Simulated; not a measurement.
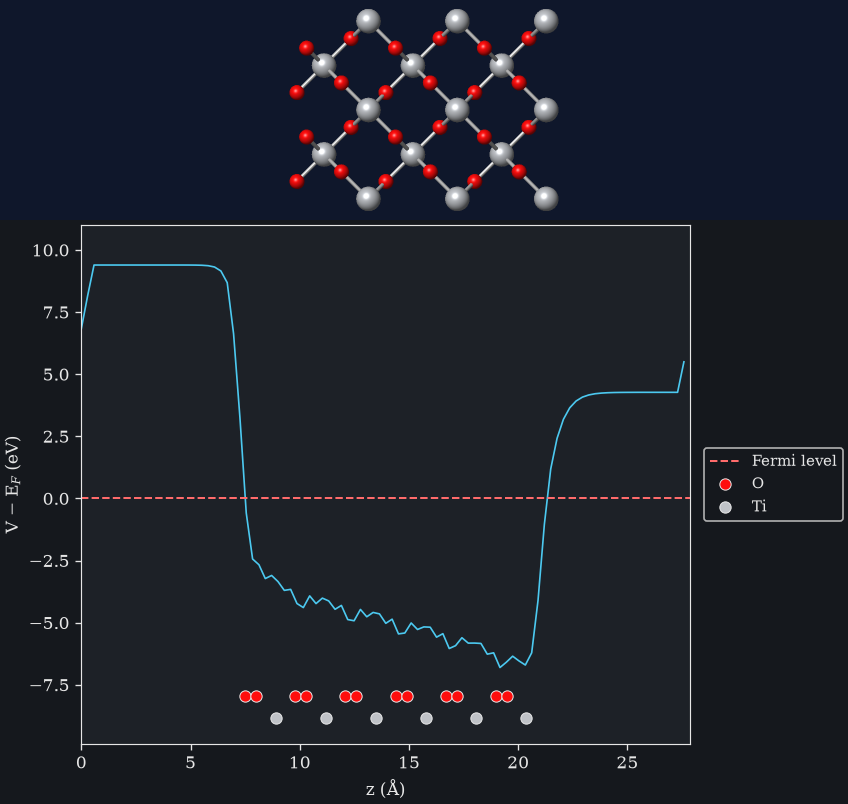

Plane-averaged electrostatic potential energy of an electron across the slab; circles at the bottom mark the heights of the atoms. The structure is drawn too.

Calculation on a (100) slab cut from TiO₂ (P4_2/mnm), unrelaxed, ended by Ti above and O below, 18 atoms in the cell; a = 2.94 Å, b = 4.59 Å, c = 27.88 Å, α = 90.00°, β = 90.00°, γ = 90.00°.

DFT PBEsol, scalar-relativistic, plane waves, PAW, no spin polarisation, 9×6×1 k mesh, Gaussian smearing of 0.05 eV.

### What is the work function?

The work function is 4.27 eV at the right face and 9.39 eV at the left.

### How thick are slab and vacuum?

The outermost atoms are 12.9 Å apart, which leaves 15.0 Å of vacuum in a cell 27.9 Å high.

### Do the two faces differ, and what does that say about the slab's dipole?

The vacuum level is 5.12 eV higher at the left than at the right, so the slab carries a dipole along its normal; the ramp in the vacuum, at or near the edge of the plot, is the dipole correction that keeps each side flat.

The atoms aren't at rest in this cell (largest force 3.4 eV/Å), so the relaxed material can differ.

Cost: the PBEsol single point behind this (18 atoms in its input) took 18 s on 2 threads of AMD EPYC 9R45 (Zen 5), with a peak memory of 1 GiB. Launch command: `dft run input.yaml --threads 2 --pin off --max-ram 5120MiB --backend cpu --events-out ev --progress --plain --runs-dir out`. The host was shared, so the time is rough. The program was a development build.
